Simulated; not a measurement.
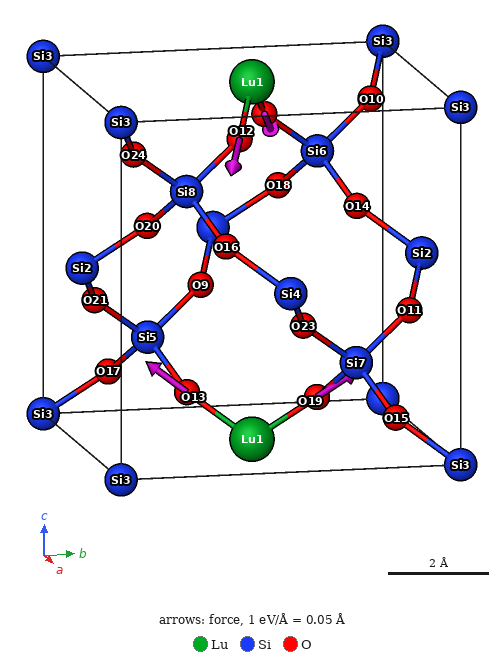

Starting geometry of a defect cell of composition LuSi7O16 with the computed forces as purple arrows. Style: ball-and-stick. Shown: the cell of the calculation, slightly off an axis.

These are results of an electronic-structure code, DFT r2SCAN, scalar-relativistic, plane waves, PAW, not measurements. (plane-wave cutoff 500 eV; k-point mesh 2 × 2 × 2; occupations gaussian; smearing width 0.02 eV; mesh shifted by (0.5, 0.5, 0.5); collinear spin; atoms relaxed in a fixed cell; force threshold 0.03 eV/Å; at most 40 steps)

**What follows when this structure is relaxed?**

It isn't relaxed: the largest force vector, on O atoms, is 21.05 eV/Å. The final displacements have little in common with the starting forces (cosine between the two patterns 0.22). The largest moves, 1.08 Å, are those of O atoms. By element the largest moves are O 1.08 Å, Si 0.58 Å. Lu stays in place. The lattice vectors keep their values. Among the contacts that change: Lu–O 1.612 → 2.055 Å, O–Si 1.612 → 1.633 Å, O–Si 1.612 → 1.599 Å. Among the angles between lasting bonds that change: Lu–O–Si 145.2° → 122.7°, Si–O–Si 145.2° → 152.4°, O–Si–O 110.9° → 105.9°. The energy falls by 13.213 eV per cell of the calculation in 11 accepted moves (13 points after the start). Largest force component: 16 eV/Å at the start, 0.026 eV/Å at the end. The line search rejected the trial step at point 8 of the run, counted from 0. 1 step only repeated the SCF at the same geometry. The run may lie on a higher electronic state than the lowest, so the end point isn't shown to be the ground-state structure. The run took 2.2 min on 8 threads of Arm Neoverse V1, with other jobs on the host, peak memory 1.2 GiB.

Limits of the set-up: the periodic images lie only 7.0 Å apart, so the values are limited by the cell's size.
